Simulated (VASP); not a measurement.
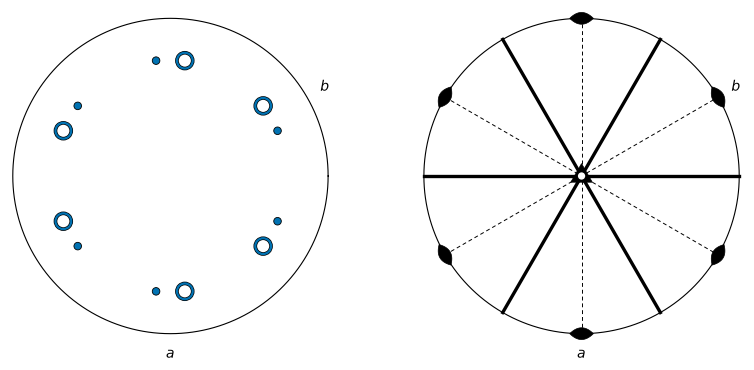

Stereographic projection: filled dots lie in the upper hemisphere, open rings in the lower; heavy lines are mirror planes (a heavy rim: a mirror in the plane of the page); lens, triangle, square and hexagon are 2-, 3-, 4- and 6-fold axes, a lens in an open square is −4, a triangle in an open hexagon −6; thin dashed diameters join the ends of axes that lie in the page; a small open circle marks inversion. The c axis points at the viewer. Left: one general form; right: the symmetry elements. Computed from the symmetry operations of a computed or model structure of composition CdAg.

**Which point group is this?**

-3m (D3d), order 12, trigonal system: one threefold axis, three twofold axes, three mirror planes, an inversion centre.

**Which physical properties does it allow?**

It is centrosymmetric, so neither piezoelectric nor pyroelectric; it is not chiral.

Run time: the r2SCAN cell relaxation behind this (2 atoms in its input) took 32 min of wall time on one MPI rank of AMD EPYC 9R45 (Zen 5). Command: `mpirun -np 1 vasp_std > vasp.out`. The host was shared, so the time is rough.
